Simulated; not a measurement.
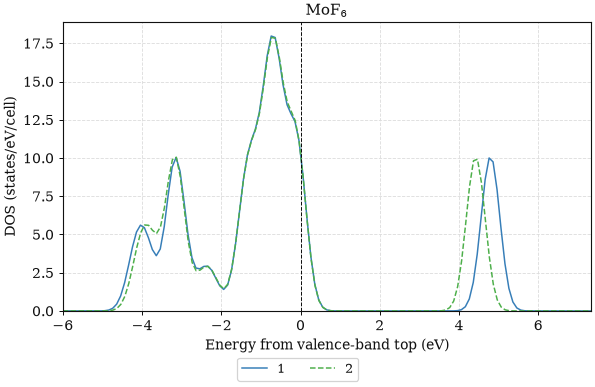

Total densities of states of MoF₆, space group Im-3m, 7 atoms in the primitive cell, relaxed with r2SCAN+rVV10 (cubic a = 6.314 Å), by two methods on the same cell. The DOS curves are built from the levels of the k mesh with Gaussians 0.55 eV wide, which also blur the band edges; ripples of that width can come from the mesh. Each is counted from its own valence-band top.

### Which curve is which? The methods: PBE, r2SCAN.

1 is r2SCAN; 2 is PBE. r2SCAN gives a gap of 4.72 eV and PBE gives a gap of 4.34 eV.

Settings. r2SCAN: built-in PAW set, no spin polarisation, no spin-orbit coupling, 6×6×6 k mesh, 500 eV cutoff, fixed occupations. PBE: built-in PAW set, no spin polarisation, no spin-orbit coupling, 6×6×6 k mesh, 420 eV cutoff, Fermi-Dirac smearing of 0.02 eV.

Gaps are the smallest over all k points computed. LDA, GGA and most meta-GGA functionals understate gaps. The cell comes from a database of computed structures, and whether it is the stable form of this composition wasn't checked. r2SCAN: the PAW data sets were made with another functional.

Wall time of the runs with 7 atoms in the input: PBE band structure, 2.3 s; r2SCAN single point, 3.4 s. They ran on 4 threads of Arm Neoverse V1. Each time covers all that its run computed. The hosts were shared, so the times are rough. The program was a development build.
